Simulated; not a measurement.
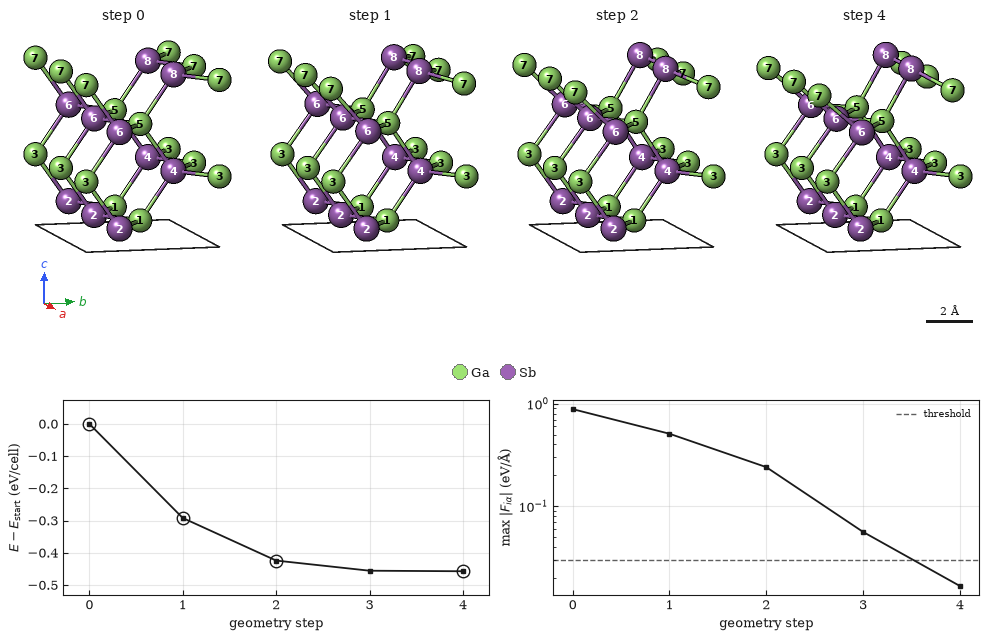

Frames of a constrained relaxation of a slab of composition GaSb (cut from the F-43m phase), marked on the history of the run. Style: ball-and-stick. Shown: the 2 × 1 repeat of the cell, outlined in the plane, without the vacuum, slightly off an axis.

Case: clean slab, lower half held. The slab is the (1 1 0) face of GaSb. 4 atoms are held fixed.

These are results of an electronic-structure code, DFT PBEsol, scalar-relativistic, plane waves, PAW, not measurements.

Input
```yaml
crystal:
  lattice:
    - [4.3212908972, 0.0, 0.0]
    - [0.0, 6.1112281938, 0.0]
    - [0.0, 0.0, 23.4819363458]
  atoms:
    - { symbol: Ga, position: [0.5, 0.5, 0.3619803697] }
    - { symbol: Sb, position: [0.0, 0.25, 0.3619803697] }
    - { symbol: Ga, position: [0.0, 0.0, 0.4539934566] }
    - { symbol: Sb, position: [0.5, 0.75, 0.4539934566] }
    - { symbol: Ga, position: [0.5, 0.5, 0.5460065434] }
    - { symbol: Sb, position: [0.0, 0.25, 0.5460065434] }
    - { symbol: Ga, position: [0.0, 0.0, 0.6380196303] }
    - { symbol: Sb, position: [0.5, 0.75, 0.6380196303] }
basis:
  ecutwfc: 420
kpoints:
  mp_grid: { grid: [7, 5, 1] }
hamiltonian:
  xc: pbesol
scf:
  occupations: { method: gaussian, width: 0.1 }
output:
  forces: true
  eigenvalues: true
  write_density: true
  write_potential: true
  elf: true
  volumetric_format: npy
relax:
  adjacent_minimum: "off"
  f_tol: 0.03
  max_steps: 70
  constraints: [{ sites: [0, 1, 2, 3] }]
efield:
  axis: 3
  dipole_correction: true
  ramp_width: 0.04
```

Command:
```bash
dft run input.yaml --threads 2 --pin off --max-ram 5120MiB --backend cpu --events-out ev --progress --plain --runs-dir out
```

What happens along the run?

The largest move is that of Ga7, 0.58 Å at 39° to the normal (−c side). By element the largest moves are Ga 0.58 Å, Sb 0.30 Å. The cell stays as it was. Near-neighbour distances that change, for instance: Sb4–Ga5 2.646 → 2.723 Å, Sb6–Ga7 2.646 → 2.606 Å, Ga3–Sb6 2.646 → 2.667 Å, Ga7–Sb8 2.646 → 2.626 Å. Among the angles between lasting bonds that change: Ga5–Sb8–Ga7 109.5° → 90.8°, Ga3–Sb6–Ga7 109.5° → 95.0°, Sb6–Ga7–Sb8 109.5° → 123.7°. The energy falls by 0.457 eV per cell of the calculation in 4 geometry steps. The largest force component goes from 0.89 to 0.017 eV/Å. From step 0 to 1: Ga7 moves most (0.19 Å), energy −0.292 eV per cell of the calculation. From step 1 to 2: Ga7 moves most (0.19 Å), energy −0.132 eV per cell of the calculation. From step 2 to 4: Ga7 moves most (0.19 Å), energy −33.1 meV per cell of the calculation.

| step | E − E(0), meV/atom | largest force component, eV/Å |
| --- | --- | --- |
| 0 | 0.00 | 0.8855 |
| 1 | -36.49 | 0.5091 |
| 2 | -53.00 | 0.2404 |
| 3 | -56.93 | 0.0560 |
| 4 | -57.14 | 0.0166 |
